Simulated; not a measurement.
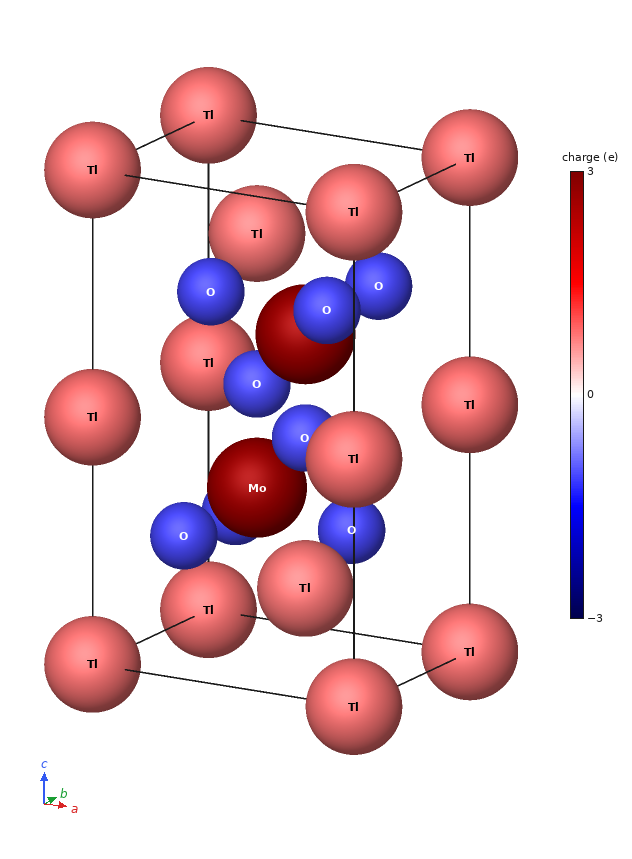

Shown here is a spheres-only view of the crystal, taken slightly off an axis. The edges of the simulation cell are marked. The atoms of this Tl₂MoO₄ cell are coloured by their Bader charge.

The calculation: unnamed code, DFT, PAW plane waves, PBE+U, with a cutoff energy of 420 eV, k-mesh 5×5×3, Fermi-Dirac smearing of 0.1 eV, U_eff = 2.59 eV on Mo d, no spin polarisation.

> Which way does the charge move?

Most positive: Mo; most negative: O. Charges: about Tl +0.8 e; Mo +2.6 e; O -1.1 e.

Shown is a measured structure from the Crystallography Open Database, scaled to 100.7 % of the listed volume, as it stood before any relaxation. The program was used for an electronic-structure calculation on it.

At this level of theory the cell isn't at rest (compressed, at 9 GPa and force components up to 3.8 eV/Å), so its distances can differ from those at equilibrium, the more so the softer the solid.

The run behind this (14 atoms in its input) took 4.8 min (wall time) on one thread (processor not recorded). The program was a development build.
